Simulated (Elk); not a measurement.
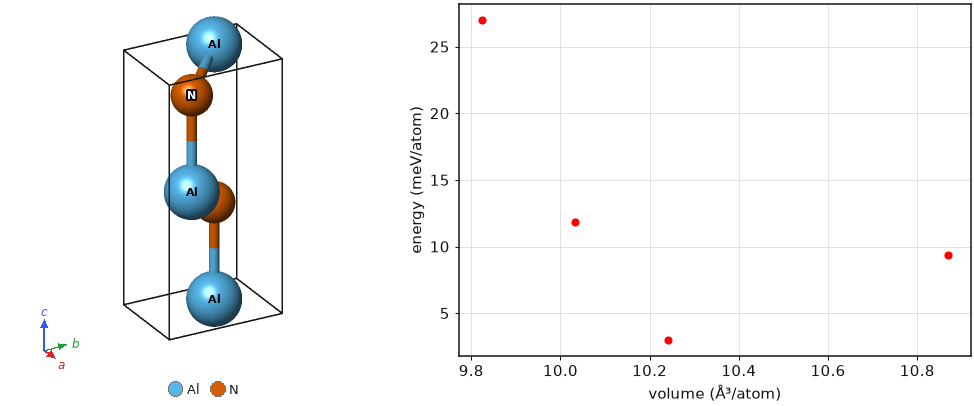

The figure shows the energy against volume for AlN, space group P6_3mc (No. 186). The conventional cell is drawn beside the plot.

Structure:
```
Al N
1.0
     3.11300    0.00000    0.00000
    -1.55650    2.69594    0.00000
     0.00000    0.00000    4.98100
Al N
2 2
Direct
  0.66667 0.33333 0.50000
  0.33333 0.66667 0.00000
  0.66667 0.33333 0.88000
  0.33333 0.66667 0.38000
```

Computed with Elk 11.2.3 (patched build): all-electron LAPW DFT, no spin polarisation; energies at scaled volumes of the given cell, shape and fractions fixed, counted from the fit's minimum, third-order Birch-Murnaghan fit. Level: PBEsol.

k mesh 10×10×6; occupations Fermi–Dirac; smearing width 0.05 eV; potentials APW+lo converged; program settings rgkmax 10.

The points at volume 10.45 Å³/atom and 10.66 Å³/atom are left out of the plot. What values does the calculation give there?

| volume (Å³/atom) | energy (meV/atom) |
| --- | --- |
| 10.45 | 0.01 |
| 10.66 | 2.28 |

Caveats: shape and atomic fractions are frozen while scaling, which makes layered, chain and framework solids too stiff.

Cost: the PBEsol equation of state behind this (4 atoms in its input) needed 52 min on 8 threads of Intel Xeon Platinum 8488C (Sapphire Rapids). Command: `OMP_NUM_THREADS=8 elk`. The host was shared with other jobs.
